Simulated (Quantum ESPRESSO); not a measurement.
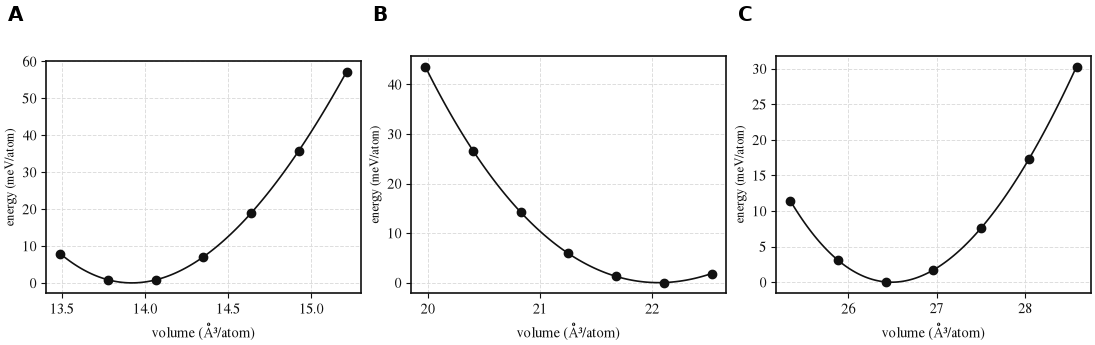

Each panel shows the energy against volume for one of these solids: BeTe, F-43m (No. 216); HfPbO₃, Pm-3m (No. 221); Sb, I4/mmm (No. 139).

How it was computed, with Quantum ESPRESSO 7.5: plane-wave DFT, no spin polarisation; energies at scaled volumes of the given cell, shape and fractions fixed, counted from the fit's minimum, third-order Birch-Murnaghan fit. Level: PBEsol.

### Which panel belongs to which solid?

A is HfPbO₃ (energy from 0.81 meV/atom to 57.17 meV/atom, V0 13.92 Å³/atom, B0 180 GPa); B is BeTe (energy from 0.02 meV/atom to 43.58 meV/atom, V0 22.06 Å³/atom, B0 60.5 GPa); C is Sb (energy from 0.03 meV/atom to 30.28 meV/atom, V0 26.49 Å³/atom, B0 68 GPa).

For HfPbO₃, limits of the calculation: spin-orbit coupling left out, heavy elements.

For Sb, limits of the calculation: the atomic fractions, and in a volume scan the shape, are frozen while scaling, which makes layered, chain and framework solids too stiff.

Timing: 3 timed runs behind this (PBEsol equation of state) needed 88 s to 3.4 min of wall time each, on 1 to 2 threads or MPI ranks of various Intel Xeon processors. Launch command of the longest: `OMP_NUM_THREADS=1 mpirun -n 2 pw.x -nk 2 -in pw.in > pw.out`. The hosts were shared with other jobs, which can slow a run.
